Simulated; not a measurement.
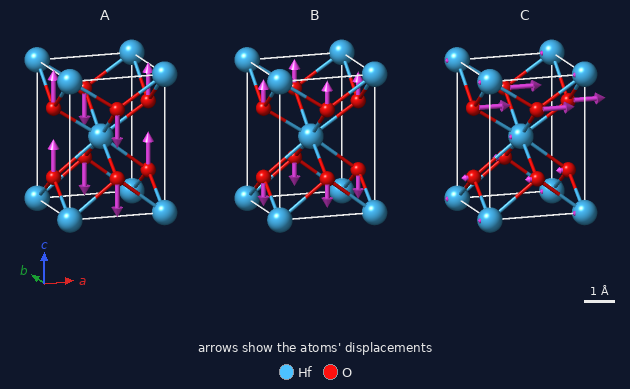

Modes of crystalline HfO₂ relaxed at 35 GPa, space group P4₂/nmc (No. 137), at the zone centre (one member of each degenerate set). The pink arrows are the displacements of the atoms (eigenvector over the root of the mass), of arbitrary overall length and sign. The picture is a ball-and-stick view of the cell of the calculation, seen slightly off an axis.

These are results of DFT PBEsol, scalar-relativistic, plane waves, PAW, not measurements.

Frequencies are those without the non-analytic (LO–TO) term.

Which are infrared-active and which Raman-active?

Answer. A is A₁g, Raman-active by symmetry (175 cm⁻¹). B is B₂u, silent by symmetry (neither infrared- nor Raman-active) (777 cm⁻¹). C is E_u, infrared-active by symmetry (469 cm⁻¹). The crystal has a centre of inversion, so no mode is both.

Timing: the PBEsol phonon run behind this took 5.9 min of wall time on one thread of Intel Xeon 6975P-C (Granite Rapids), with a peak memory of 2.1 GiB. The host was shared, so the time is rough. The program was a development build.
